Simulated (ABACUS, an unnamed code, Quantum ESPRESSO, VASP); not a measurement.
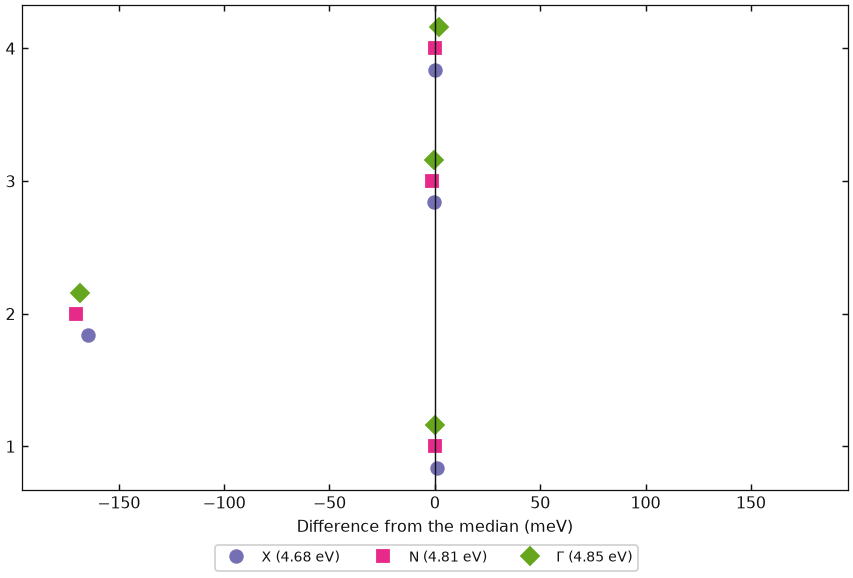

Lowest conduction level at each named k point, counted from the valence-band top at Γ, for ZrSiO$_{4}$, space group I4_1/amd (No. 141), 12 atoms in the primitive cell, volume scaled by a factor 1.02; a = 6.651 Å, c = 6.022 Å (tetragonal axes). Four programs ran PBE (no spin polarisation, no spin-orbit coupling) on the same cell and 6×6×6 k mesh. The plot shows each result less the median of the plane-wave and all-electron runs, which the legend gives. In reduced coordinates of the cell that was run, X is (0, 0, 0.5) and N is (0, 0.5, 0).

The programs are ABACUS LCAO, unnamed-code LAPW, Quantum ESPRESSO and VASP. Which number lies farthest out, and which program is it likely to be?

Number 2, off by −171 meV at N; it is ABACUS LCAO (local basis). The numbers: 1 unnamed-code LAPW; 2 ABACUS LCAO; 3 Quantum ESPRESSO; 4 VASP.

The plane-wave and all-electron programs (VASP, Quantum ESPRESSO and unnamed-code LAPW) agree within 3 meV at these points. ABACUS LCAO departs by up to −171 meV (at N).

| program | kind | valence electrons | X (eV) | N (eV) | Γ (eV) |
| --- | --- | --- | --- | --- | --- |
| unnamed-code LAPW | all-electron | – | 4.683 | 4.811 | 4.855 |
| ABACUS LCAO | local basis | 80 | 4.517 | 4.640 | 4.686 |
| Quantum ESPRESSO | plane waves | 80 | 4.682 | 4.810 | 4.855 |
| VASP | plane waves | 80 | 4.682 | 4.811 | 4.857 |

Settings. all-electron LAPW, Fermi-Dirac smearing of 0.05 eV (unnamed code). PseudoDojo NC SR 0.4.1 PBE standard, DZP LCAO (the cutoffs set its grid) basis, Fermi-Dirac smearing of 0.05 eV (ABACUS 3.10.1). SSSP 1.3 efficiency PBE, 748 eV cutoff, Fermi-Dirac smearing of 0.05 eV (Quantum ESPRESSO 7.5). VASP PAW PBE potentials, release 64 (Zr_sv, Si, O), 520 eV cutoff, Fermi-Dirac smearing of 0.05 eV (VASP 6.6.1).

LDA, GGA and most meta-GGA functionals understate gaps. ABACUS LCAO: the atomic orbitals were generated for these runs and aren't a published set. ABACUS LCAO: the basis of atomic orbitals isn't converged, which shifts gaps and empty levels.

Cost of the runs:

- ABACUS: on 4 cores (one MPI rank each) of an Intel Xeon 6975P-C (Granite Rapids), started by `OMP_NUM_THREADS=1 mpirun -np 4 abacus > log`.
- unnamed code: 72 s of wall time on 8 threads of an Intel Xeon at 2.5 GHz (Skylake/Cascade Lake), started by `dft run input.yaml --threads 8 --pin off --max-ram 24576MiB --backend cpu --events-out ev --progress --plain --runs-dir out`.
- Quantum ESPRESSO: on 2 cores (one MPI rank each) of an Arm Neoverse V1, started by `OMP_NUM_THREADS=1 mpirun -n 2 pw.x -nk 2 -in pw.in > pw.out`.
- VASP: on 1 core of an Intel Xeon Platinum 8375C (Ice Lake), started by `mpirun -np 1 vasp_std > vasp.out`.

Timed once on a shared host, so it is rough. A time includes anything else that the run computed. The unnamed code was a development build.
